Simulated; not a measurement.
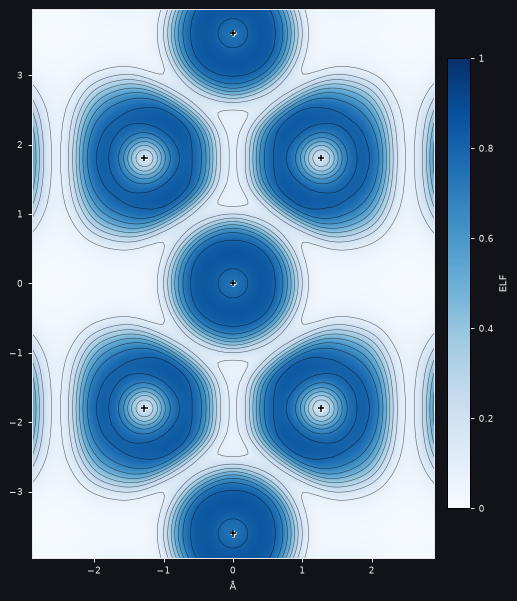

The ELF on a plane through atoms (crosses mark nuclei in the plane).

These are results of DFT PBE, scalar-relativistic, plane waves, PAW, not measurements.

Candidates:
A. HfO2, a = 5.10 Å, b = 5.10 Å, c = 5.10 Å, α = 90.00°, β = 90.00°, γ = 90.00°. Space group Fm-3m.
B. SiO2, a = 5.02 Å, b = 5.02 Å, c = 5.51 Å, α = 90.00°, β = 90.00°, γ = 120.00°. Space group P3₁21; a structure from a database of computed crystals, not necessarily the ambient phase.
C. Zn17CoS18 (cell with a defect), a = 9.17 Å, b = 9.17 Å, c = 9.17 Å, α = 77.93°, β = 77.93°, γ = 77.93°. Spin-polarised.

**Which candidate gave the map?**

Candidate A: HfO2 on the (110) plane of the conventional cell, which holds Hf and O. Hf–O (2.21 Å): the ELF peaks at about 0.85 in the valence shell of O, 0.6 Å from its nucleus, and drops to about 0.15 between the two atoms (no localised pair shows between them).

Wall-clock times: PBE cell relaxation (2 runs, 3 to 9 atoms), 1.2 to 42 s each on 2 to 4 threads; PBE relaxation (36 atoms), 82 s on 4 threads. They ran on AMD EPYC 9R45 (Zen 5) or Arm Neoverse V2. Each time covers all that its run computed. The hosts were shared, so the times are rough. The program was a development build.
